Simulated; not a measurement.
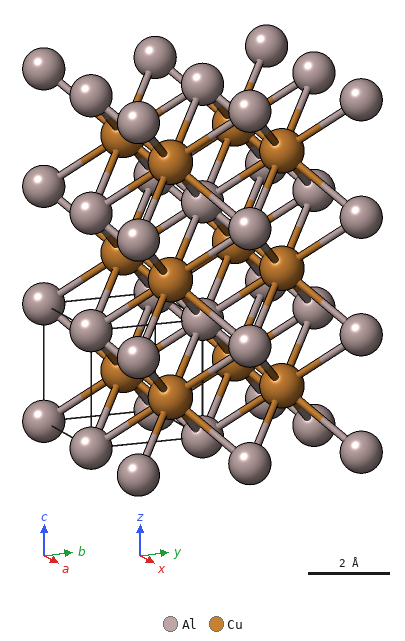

A scan of solid AlCu (Pm-3m): the ratio of the cell's length along [111] to its lengths across, counted as 1 for the reference, is changed at fixed volume (a trigonal path), with the atoms kept at their fractional coordinates. x, y and z are the Cartesian axes of the input. The picture shows the reference cell. Style: ball-and-stick. Shown: the cell of the calculation, repeated 2 × 2 × 3 with one cell outlined, slightly off an axis.

Theory: DFT PBEsol, scalar-relativistic, plane waves, PAW. (plane-wave cutoff 420 eV; k-point mesh 18 × 18 × 18; occupations gaussian; smearing width 0.15 eV; no spin polarisation). Energies (free energies at the smearing named) are counted from the cell as listed in its source, which wasn't relaxed.

```
CELL_PARAMETERS angstrom
2.99751 0.00000 0.00000
0.00000 2.99751 0.00000
0.00000 0.00000 2.99751
ATOMIC_POSITIONS crystal
Al 0.00000 0.00000 0.00000
Cu 0.50000 0.50000 0.50000
```

### Give the energy at each point (the relative ratio: 0.50, 0.60, 0.71, 0.85, 1.00, 1.41, 2.00).

```csv
axial ratio over its reference value,E − E(ref) (meV/atom)
0.50,5086
0.60,2238
0.71,783
0.85,112
1.00,0
1.41,251
2.00,496
```

Of the computed points the lowest is at the relative ratio 1.00, 0 meV/atom. At the ends of the scan the energy is 5086 meV/atom (0.50) and 496 meV/atom (2.00). The unrelaxed reference is under a pressure of −4.9 GPa. The distortion takes the space group from Pm-3m to R-3m, except for Fm-3m at 2.00. At the relative ratio 2.00 the cell of the drawing goes a 2.998 → 3.365 Å, b 2.998 → 3.365 Å, c 2.998 → 3.365 Å, α 90.0° → 60.0°, β 90.0° → 60.0°, γ 90.0° → 60.0°.

Timing: 7 of the runs behind this (PBEsol single point; inputs of 2 atoms) took 6.6 to 24 s of wall time each (median 18 s), on one thread of AMD EPYC 7R43 (Zen 3), where recorded. Some hosts were shared, so the times are rough. The program was a development build.
